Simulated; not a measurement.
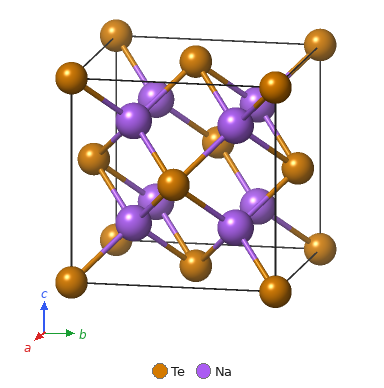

A ball-and-stick picture of a crystal structure, seen slightly off an axis. The frame is the conventional unit cell; atoms at its boundary are shown with their periodic copies. Cell: a = 7.44 Å, b = 7.44 Å, c = 7.44 Å, α = 90.00°, β = 90.00°, γ = 90.00°.

The model is a structure as deposited in the Crystallography Open Database, scaled to 104.5 % of the listed volume; its atoms and cell weren't optimised. It was run through an electronic-structure code as a DFT input.

Notes on the structure:

Answer. The solid is Na₂Te. The atoms follow space group Fm-3m (No. 225); the Bravais lattice is face-centred cubic. Its structure type: antifluorite. In the cell are 8 Na, 4 Te, which makes 4 formula units. Each Te has eight Na in a cubic arrangement at about 3.2 Å. Na is linked to four Te in a tetrahedral arrangement at about 3.2 Å. The bonds build a three-dimensional framework.

Computational set-up: DFT, PAW plane waves, r2SCAN, a kinetic-energy cutoff of 500 eV, k-points about 0.24 Å⁻¹ apart, cold smearing of 0.18 eV, no spin polarisation.

What is the band gap, if any?

Answer. A semiconductor at this level, with a gap of 2.48 eV on the k-mesh.

What net charge does each kind of atom have (Bader)?

Answer. Na +0.83 e; Te -1.67 e.

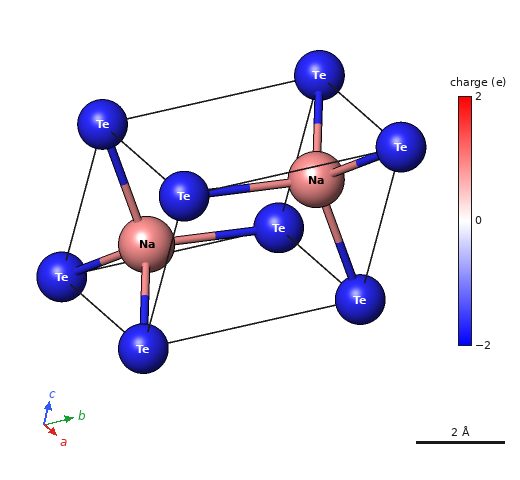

The atoms coloured by those charges. The run's cell of 3 atoms is drawn, so axes and origin can differ from the first picture.

Is this the optimised geometry for these settings?

Answer. No. All forces vanish to within 0.01 eV/Å. The pressure is -1.2 GPa, so the cell would contract.

Run time: the run behind this (3 atoms in its input) took 37 s on one thread (processor not recorded). The program was a development build.
